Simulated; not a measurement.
## Single-point calculation, with input and output: Ga₁₆NO₂₄ (part 1 of 2)

The run: single-point calculation of Ga₁₆NO₂₄ (defect cell, 41 atoms in the cell). Method and program: DFT PBE, scalar-relativistic, plane waves, PAW, spin-polarised.

The structure derives from an entry of the Crystallography Open Database.

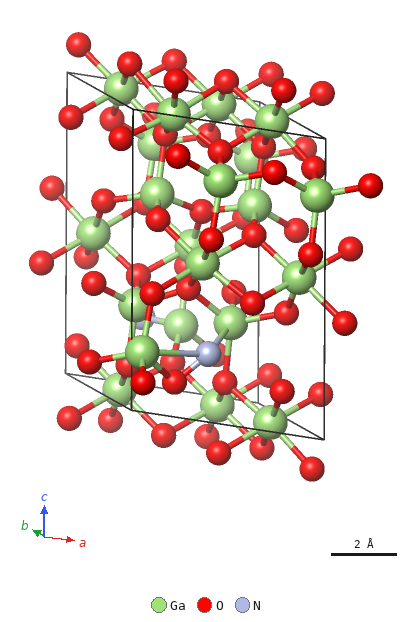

*The structure (ball-and-stick view of the cell of the calculation, seen slightly off an axis; bonded neighbours outside the cell are drawn too). An atom can appear more than once, as a periodic image.*

## Summary

```csv
quantity,value
outcome,converged
electrons treated,357
free energy,−74536.9615 eV
Fermi energy,10.391 eV
gap on the k-point mesh,0.95 eV
net moment of the cell,1.00 μB
integrated absolute moment,1.09 μB
largest force (length of the vector),0.047 eV/Å
hardware,"4 threads of Arm Neoverse V2, 24 GiB of memory available, shared host"
wall time,58 s (CPU time 3.9 min)
peak memory,2.3 GiB
```

Notes on the run: the state was not tested for a lower one. So coarse a mesh can miss the band edges, so the true gap of this method can be much smaller, or zero. The k-point mesh is coarse for a cell of this size, so the results may not be converged.

## Input
```yaml
crystal:
  lattice:
    - [0.0, -6.0742, -1.0e-06]
    - [4.721011, 1.51855, 5.630009]
    - [-7.492989, 1.51855, 5.630009]
  atoms:
    - { symbol: Ga, position: [0.1873786839, 0.4934608596, 0.3070980166] }
    - { symbol: Ga, position: [0.4551745727, 0.9945681408, 0.8078393218] }
    - { symbol: Ga, position: [0.673135473, 0.4647504785, 0.2991922758] }
    - { symbol: Ga, position: [0.9573065572, 0.9968553905, 0.8076533158] }
    - { symbol: Ga, position: [0.0571847328, 0.0079474033, 0.1975907446] }
    - { symbol: Ga, position: [0.3036100354, 0.5126241079, 0.6849461034] }
    - { symbol: Ga, position: [0.5903528188, -0.0216462886, 0.2191576536], spin: 0.01 }
    - { symbol: Ga, position: [0.8079238697, 0.5077934674, 0.696466066] }
    - { symbol: Ga, position: [0.0766199045, 0.8124288115, 0.4951780169] }
    - { symbol: Ga, position: [0.3263325176, 0.3397838122, 0.9734937345] }
    - { symbol: Ga, position: [0.586286578, 0.8070034551, 0.5037754378] }
    - { symbol: Ga, position: [0.8301213403, 0.3178065849, 1.0023367766] }
    - { symbol: Ga, position: [0.1746879242, 0.6897644057, 0.0012924868] }
    - { symbol: Ga, position: [0.4264157006, 0.1804273931, 0.508040732] }
    - { symbol: Ga, position: [0.6831563843, 0.6916631445, -0.0010033138] }
    - { symbol: Ga, position: [0.9293680278, 0.1839911991, 0.5097858925] }
    - { symbol: O, position: [0.0199512154, 0.2362791327, 0.8759210834] }
    - { symbol: O, position: [0.5329562253, 0.2312395055, 0.8826813316] }
    - { symbol: O, position: [0.281922299, 0.7282383563, 0.3854740667] }
    - { symbol: O, position: [0.7736314325, 0.713278342, 0.3799299019] }
    - { symbol: O, position: [0.2259770325, 0.2720309469, 0.6225599041] }
    - { symbol: O, position: [0.7255370815, 0.2749733431, 0.618473958] }
    - { symbol: O, position: [0.4770498138, 0.7709692603, 0.1118772313] }
    - { symbol: O, position: [0.9833570355, 0.7797150118, 0.1168915078] }
    - { symbol: O, position: [0.1393411716, 0.4609427763, 0.1079388421] }
    - { symbol: O, position: [0.3921255673, 0.9491805211, 0.6112670287] }
    - { symbol: O, position: [0.6431342443, 0.4646515216, 0.0984444658] }
    - { symbol: O, position: [0.9068895272, 0.9465237529, 0.6126212217] }
    - { symbol: O, position: [0.1211256621, 0.0486970089, 0.393141786] }
    - { symbol: O, position: [0.361065063, 0.5636767842, 0.8830379038] }
    - { symbol: O, position: [0.6377256607, 0.0367485606, 0.4140107424] }
    - { symbol: O, position: [0.8685782727, 0.5558650632, 0.892268607] }
    - { symbol: O, position: [0.0633992306, 0.6195414341, 0.6259502918] }
    - { symbol: O, position: [0.5753783994, 0.6281183593, 0.6401191461] }
    - { symbol: O, position: [0.274175274, 0.1512995183, 0.1021963664], spin: 0.11 }
    - { symbol: O, position: [0.8204836998, 0.1141381799, 0.1289426018], spin: 0.04 }
    - { symbol: O, position: [0.1960586462, 0.8887629265, 0.8769002454] }
    - { symbol: O, position: [0.6959995383, 0.8866044663, 0.8723318616] }
    - { symbol: O, position: [0.4287169419, 0.3986380302, 0.3982277253], spin: 0.05 }
    - { symbol: O, position: [0.9285032013, 0.3711327116, 0.3691644977] }
    - { symbol: "N", position: [0.4594804856, 0.1808857136, 0.2095476801], spin: 0.36 }
magnetization:
  spin_polarized: true
basis:
  ecutwfc: 420
  fft_grid_basis: typed
kpoints:
  mp_grid: { grid: [2, 2, 1] }
hamiltonian:
  xc: pbe
  pseudopotentials: { kind: paw }
scf:
  occupations: { method: gaussian, width: 0.05 }
  n_extra_bands: 15
output:
  forces: true
  stress: false
  eigenvalues: true
  bader: false
  write_density: false
  volumetric_format: npy
  populations: true
  band_densities: [{ e_range: [-1.08, -0.47] }, { e_range: [0.47, 1.08] }]
  dos:
    e_range: [-30, 8]
    de: 0.02
    method: { smearing: { sigma: 0.03, scheme: gaussian } }
    projected: { site_lists: { Ga: [Ga], "N": ["N"], O: [O] } }
checkpoint:
  read: start.run
  write: ck
  compress: false
  write_wavefunctions: false
  write_every: 100000
```

Launched with:
```bash
dft run input.yaml --threads 4 --pin off --max-ram 10240MiB --backend cpu --events-out ev --progress --plain --runs-dir out
```

## What the program printed
```
Warning: the band count 194 (scf.n_extra_bands) hosts the net moment |M| = 0.5700 μB (N_el = 357) but caps the reachable moment at 2·n_bands − N_el = 31.0000 μB, below the 220 bands that the automatic rule leaves for it — a moment growing past the seed, or the majority channel's smearing tail, pins there with fewer empty majority states than that count leaves; raise or omit scf.n_extra_bands unless the cap is intended
Warning: checkpoint.read: spin seed differs: saved f15d3dfeea34…, current b98915e17cf7…; the loaded state replaces the seed-built initial guess (but the starting_ns of a DFT+U solve that opens without the state's occupation matrices), so the run may converge into the producing seed's basin, or, where the symmetry group that follows from this deck's starting moments and starting_ns does not hold the saved magnetisation, lose that magnetisation at its first build. Where atoms have moved since the state was saved, this difference can also decide whether moments are moved with them. A self-consistent run of this deck without the state starts from its starting moments and, under a DFT+U term, its starting_ns
scf.n_extra_bands = 15 over 179 filled bands (N_el = 357.0): the run solves 194 bands
Engine: dft, aarch64-unknown-linux-gnu
Pseudopotentials: kind: paw
Pseudopotential: Ga, paw, valence charge 13, recommended cutoff 420 eV (normal), Ga.paw
Pseudopotential: O, paw, valence charge 6, recommended cutoff 420 eV (normal), O.paw
Pseudopotential: N, paw, valence charge 5, recommended cutoff 420 eV (normal), N.paw
Functional definition: PBE
  parameter kappa = 0.804
  parameter beta = 0.06672455060314922
  exchange = pbe_x(kappa = kappa, mu = beta*pi^2/3)
  correlation = pbe_c(beta = beta)
Crystal: 41 atoms, lattice volume = 417.692 Å³
Basis set: ecut = 420 eV, 8183 PW (Γ), exchange–correlation on 90×108×128 points (8 copies of the dense FFT grid, shifted against one another)
Bands: 194, of which v1, the nominal top of the filled ones, is band 179 counted from 1 (178 counted from 0)
Symmetry: 1 space group operations
Space group: P1 (ITA 1), of the structure as read, at distance tolerance 7.5e-5 Å
Magnetic group: BNS 1.1 (UNI 1), of the structure as read, at distance tolerance 7.5e-5 Å
k-points: 4
Non-local potential: Ga, projectors of the file, l = 0: 2, l = 1: 2, l = 2: 3, l = 3: 1
Non-local potential: O, projectors of the file, l = 0: 2, l = 1: 2, l = 2: 1
Non-local potential: N, projectors of the file, l = 0: 2, l = 1: 2, l = 2: 1
PAW form: soft (Blöchl's): semilocal exchange-correlation on the pseudo side does not see the compensation charge
PAW one-centre angular grid: Ga, 590 points (default); XC on 64 Gauss nodes
PAW one-centre angular grid: O, 110 points (default); XC on 64 Gauss nodes
PAW one-centre angular grid: N, 110 points (default); XC on 64 Gauss nodes
Initial density: read from a saved state, or passed on in memory by an earlier SCF of this step, an earlier step, the calling program or the single point that the run made first
Stability of the state it starts from, as read at its close in the collinear treatment: not read negative (Ritz values of 1 − χ₀K, real part plus size of imaginary part, from 0.79 to 0.79, by its mixing steps under no symmetry); its run was given moments
Starting moments: Σ|m| = 0.57 μB on 5 of 41 sites; this step starts from the density that it was given
Initial wavefunctions: pseudopotential atomic-orbital guess
Functional: x = pbe(κ = 0.804, μ = 0.2195149727645171), c = pbe(β = 0.06672455060314922)
iter 1 solved again at ethr=6.55e-8 eV; its pass at ethr=3.10e-3 eV (dr2=2.34e-4 eV) is discarded
SCF iter   1: F=—  HF=-74536.961713 eV  |F-HF|=—  |Δ(HF+E_count)|=         —  Δρ=9.34e-7 (↑9.34e-7 ↓8.90e-7)  dr2=1.12e-8  dr2_m=3.54e-10  M=1.000 μB ∫|m|=1.085 μB  β_m=0.30  ethr=6.55e-8  ⟨swp⟩=3.5  Hψ=10209  notcnv=0
eigensolver tolerance schedule: the retry pair's looser diagonalisation over-reported the residual by 20916.92 of it (diagonalisation noise at 0.79 of the residual, at the tolerance the schedule requests for it); recorded, not acted on — ethr = c·dr2/N_el stays at c = 1.0e-1
preconditioner: auto → Resta (q_TF=auto, 2.658 Å⁻¹)  ε∞=5.9  [insulator: Δε(μ)=0.955 eV  Ē_g=15.451 eV  σ=0.050 eV  W_gap=1.00  n_scr=128 (ndim 8)  ℏωp=34.3 eV  f_vac=0.010  D(μ)=0.00/eV (n_scr^D=0)  ε∞_Penn≈5.9]
spin=Collinear: Resta preconditioning applied to the charge; magnetization (m = ρ↑ − ρ↓) channel mixes plain (no charge-response kernel on spin).
SCF iter   2: F=—  HF=-74536.961529 eV  |F-HF|=—  |Δ(HF+E_count)|=   1.84e-4  Δρ=5.99e-7 (↑5.29e-7 ↓5.99e-7)  dr2=4.45e-9  dr2_m=3.21e-10  M=1.000 μB ∫|m|=1.085 μB  β_m=0.43  ethr=3.13e-12  ⟨swp⟩=7.1  Hψ=5947  notcnv=0
SCF iter   3: F=-74536.961529 eV  HF=-74536.961529 eV  |F-HF|=1.24e-9  |Δ(HF+E_count)|=   1.72e-9  Δρ=3.64e-7 (↑3.62e-7 ↓3.64e-7)  dr2=2.00e-9  dr2_m=1.26e-10  M=1.000 μB ∫|m|=1.085 μB  ethr=1.25e-12  ⟨swp⟩=1.0  Hψ=4148  notcnv=0
SCF 1 converged in 3 iterations: F = -74536.961529 eV  dr2 = 2.00e-9
  greatest PAW one-centre occupation: 0.998 electrons in one spin orbital (limit 2), on the Ga atom at site 9 (counted from 0), in its partial waves of l = 2
NSCF: frozen V_eff on 4 k-points
SCF converged after 3 iterations
Magnetization: 1.0000 μB (179.0000 up, 178.0000 down)
Absolute magnetization: 1.0880 μB (∫|ρ↑−ρ↓|, with the PAW one-centre terms)
Spin contamination: 0.0037 ħ² per cell (⟨S²⟩ above its minimum at these occupations)
Per-site moments (μB) at R_I (Å): [(-1.0527326162779195e-5, 0.7594574142010828), (-2.9675130668214713e-6, 0.7585677135337703), (-0.0011326480330817387, 0.7684209112308439), (-1.8717580595453483e-5, 0.7584309427556901), (0.0038049454030074864, 0.7435417787275874), (-3.134129110762189e-5, 0.7511397391889515), (0.005038837128220805, 0.7394469402818186), (-1.2663985766525257e-5, 0.7524981370985689), (-3.070332484634023e-5, 0.7930818351630113), (0.001761900650864133, 0.7798247944110261), (-4.1585196247489595e-5, 0.7760973516363616), (-7.169292459843292e-5, 0.8053527174406931), (6.059616389115132e-5, 0.7912453178082357), (-0.0003293806139406706, 0.7981674994568881), (0.00022356005141630457, 0.7873397371424273), (7.005096562528373e-5, 0.7937537610205969), (0.002379457665595845, 0.7596397528924155), (0.0026921706837179952, 0.7590033430007326), (0.0013721122992255133, 0.7594574142010828), (0.0009486572595963247, 0.801105876380543), (0.00023168923341663344, 0.7557357783657342), (-0.00028862266429585686, 0.7524981370985689), (0.0001525593586723056, 0.7394469402818186), (0.0012108728645563451, 0.7435417787275874), (1.068434796501507e-6, 0.7714134594180793), (-2.690302257981024e-5, 0.7650847307121322), (0.003914774455231422, 0.7777484984016189), (0.0006004989338147007, 0.7617580897885753), (0.003221807535790679, 0.7596050761991817), (-1.3105763434078972e-5, 0.7732732244079826), (0.003939597535356956, 0.7656214172692077), (0.00022784930355362356, 0.7632103054892381), (3.080230390469227e-5, 0.7511397391889515), (0.002080266969923054, 0.7512681132942132), (0.10738250830128178, 0.5653303811489104), (0.04196305801507147, 0.7505577716699814), (0.00253113066834447, 0.7585677135337703), (0.0002645242548798997, 0.7584309427556901), (0.049157161177253585, 0.7655062851639328), (-0.001013068618902385, 0.7600851029245663), (0.35795427773051164, 0.5653303811489104)]
Free energy (F): -74536.961529 eV
Harris-Foulkes:  -74536.961529 eV  (|F-HF|=1.24e-9)
Internal energy: -74536.961529 eV  (E = F + TS)
E sigma→0 (E₀):  -74536.961529 eV
Fermi energy:    10.390790 eV
--- Per-component energies (eV) ---
  E_band       = -271.549190
  E_kinetic    = 6228.463398
  E_local      = -36054.632730  (includes V_loc(G=0)·N_el)
  E_nonlocal   = 8133.499935
  E_hartree    = 16187.154266
  E_xc         = -2915.379181
  E_vxc        = -3244.443100  (∫ρ·V_xc dr)
  E_paw        = -35895.334835  (= ΣΔE_a)
  E_vpaw       = -7708.803963  (= ΣTr[D̂ρ^β])
  E_aug_tail   = 0.057718  (compensation charges beyond the density's cutoff)
  E_ewald      = -30220.790100
  E_smearing   = -0.000000  (= −TS)
  E_closure    = 0.000000  (closes the sum)
  Σ components = -74536.961529   (vs F -74536.961529, Δ=0.00e0)
--- Forces (eV/Å), atoms counted from 1 ---
  atom   1  Ga     0.01955478     0.00115471    -0.03116614
  atom   2  Ga    -0.00704480     0.00825909    -0.01445659
  atom   3  Ga     0.01390877     0.01126476    -0.02374341
  atom   4  Ga    -0.01241965    -0.00757699    -0.00629820
  atom   5  Ga    -0.00032043     0.00748966    -0.00846757
  atom   6  Ga    -0.00170804    -0.00397870     0.00190433
  atom   7  Ga    -0.02275843    -0.00960534    -0.01978404
  atom   8  Ga    -0.01345546    -0.00157389     0.02207605
  atom   9  Ga    -0.01284102    -0.00317163     0.01556867
  atom  10  Ga    -0.00203560     0.01572569     0.00442406
  atom  11  Ga    -0.02168601     0.00433581    -0.00425245
  atom  12  Ga    -0.00911026     0.01174108     0.02080150
  atom  13  Ga    -0.00458004     0.00515830     0.00104547
  atom  14  Ga    -0.00646806     0.01362418    -0.00517535
  atom  15  Ga    -0.02063677    -0.00540688    -0.00717829
  atom  16  Ga     0.00003247    -0.01302149     0.01304653
  atom  17  O      0.00403083    -0.00295282     0.01700387
  atom  18  O      0.01147095    -0.00389352     0.00812572
  atom  19  O      0.00203160    -0.00055764     0.00889167
  atom  20  O      0.00212226    -0.00112468     0.00910070
  atom  21  O     -0.00914874     0.00472849     0.00813726
  atom  22  O      0.00415474     0.00126971    -0.01042708
  atom  23  O      0.01094182     0.00197009     0.00572839
  atom  24  O      0.01060061    -0.00568832     0.00307880
  atom  25  O     -0.00364799    -0.00134234    -0.00522257
  atom  26  O      0.00477713    -0.00200346    -0.00792328
  atom  27  O     -0.00885442    -0.01000776     0.01732642
  atom  28  O      0.00394746    -0.00279310    -0.00202444
  atom  29  O      0.01853408    -0.00624435    -0.00332314
  atom  30  O      0.01096272     0.00330319    -0.00358436
  atom  31  O      0.01736309     0.00705376     0.00816484
  atom  32  O      0.01698633    -0.00491068    -0.00616826
  atom  33  O      0.01076939     0.00334602     0.00187340
  atom  34  O      0.00499423    -0.00399677     0.01100054
  atom  35  O     -0.03601828     0.00518469     0.02208068
  atom  36  O     -0.00063688    -0.03513735     0.00241550
  atom  37  O     -0.00224988     0.00659238    -0.01292664
  atom  38  O     -0.00031017    -0.00744005    -0.00170452
  atom  39  O      0.00604788    -0.03568091    -0.02447840
  atom  40  O     -0.00115898     0.01555430    -0.00036337
  atom  41  N      0.02386329     0.04035294    -0.00311795
  max |Σ_I F_I| component: 8.33e-6 eV/Å
--- Band table (eV; the first three rows and the last of 8) ---
```
